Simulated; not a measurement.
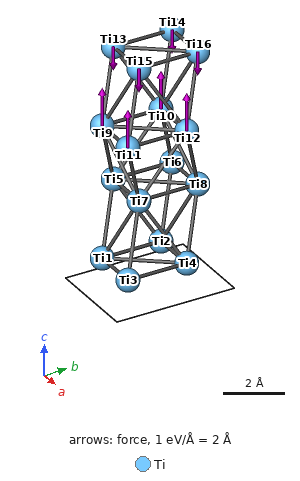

Starting geometry of a slab of composition Ti (cut from the P6_3/mmc phase) with the computed forces as purple arrows. The picture is a ball-and-stick view of the cell of the calculation, outlined in the plane, without the vacuum, seen from a free direction.

Case: clean slab, lower planes held. The slab is the (0 0 1) face of Ti. 8 atoms are held fixed.

Computed with an electronic-structure code, DFT PBE+D3(BJ), scalar-relativistic, plane waves, PAW.

Input file:
```yaml
crystal:
  lattice:
    - [5.772929951, 0.0, 0.0]
    - [-2.8864649755, 4.9995039918, 0.0]
    - [0.0, 0.0, 22.861123473]
  atoms:
    - { symbol: Ti, position: [0.3333333333, 0.1666666667, 0.3499390574] }
    - { symbol: Ti, position: [0.3333333333, 0.6666666667, 0.3499390574] }
    - { symbol: Ti, position: [0.8333333333, 0.1666666667, 0.3499390574] }
    - { symbol: Ti, position: [0.8333333333, 0.6666666667, 0.3499390574] }
    - { symbol: Ti, position: [0.1666666667, 0.3333333333, 0.4499796858] }
    - { symbol: Ti, position: [0.1666666667, 0.8333333333, 0.4499796858] }
    - { symbol: Ti, position: [0.6666666667, 0.3333333333, 0.4499796858] }
    - { symbol: Ti, position: [0.6666666667, 0.8333333333, 0.4499796858] }
    - { symbol: Ti, position: [0.3333333333, 0.1666666667, 0.5500203142] }
    - { symbol: Ti, position: [0.3333333333, 0.6666666667, 0.5500203142] }
    - { symbol: Ti, position: [0.8333333333, 0.1666666667, 0.5500203142] }
    - { symbol: Ti, position: [0.8333333333, 0.6666666667, 0.5500203142] }
    - { symbol: Ti, position: [0.1666666667, 0.3333333333, 0.6500609426] }
    - { symbol: Ti, position: [0.1666666667, 0.8333333333, 0.6500609426] }
    - { symbol: Ti, position: [0.6666666667, 0.3333333333, 0.6500609426] }
    - { symbol: Ti, position: [0.6666666667, 0.8333333333, 0.6500609426] }
basis:
  ecutwfc: 420
kpoints:
  mp_grid: { grid: [4, 4, 1] }
hamiltonian:
  xc: pbe
  dispersion: d3bj
scf:
  occupations: { method: gaussian, width: 0.1 }
output:
  forces: true
  eigenvalues: true
  write_density: true
  write_potential: true
  elf: true
  volumetric_format: npy
relax:
  adjacent_minimum: "off"
  f_tol: 0.03
  max_steps: 70
  constraints: [{ sites: [0, 1, 2, 3, 4, 5, 6, 7] }]
efield:
  axis: 3
  dipole_correction: true
  ramp_width: 0.04
```

Run as
```bash
dft run input.yaml --threads 4 --pin off --max-ram 10240MiB --backend cpu --events-out ev --progress --plain --runs-dir out
```

What follows when this structure is relaxed?

Answer. It isn't relaxed: the largest force vector, on Ti atoms, is 0.66 eV/Å. The atoms end up moving mostly along the starting forces (cosine between the two patterns 0.97). After 3 geometry steps the energy has fallen by 0.142 eV per cell of the calculation. Largest force component left free by the constraints: 0.66 eV/Å at the start, 0.0043 eV/Å at the end. The largest moves, 0.085 Å, are those of Ti9, Ti10, Ti11 and Ti12. Ti9 goes along the normal (+c). The cell doesn't change. Near-neighbour distances that change, for instance: Ti10–Ti13 2.830 → 2.740 Å, Ti5–Ti10 2.830 → 2.899 Å.

A run of the PBE+D3(BJ) relaxation behind this (16 atoms in its input) needed 33 s of wall time on 4 threads of Intel Xeon Platinum 8375C (Ice Lake), with a peak memory of 1.5 GiB. The host was shared with other jobs. The program was a development build.
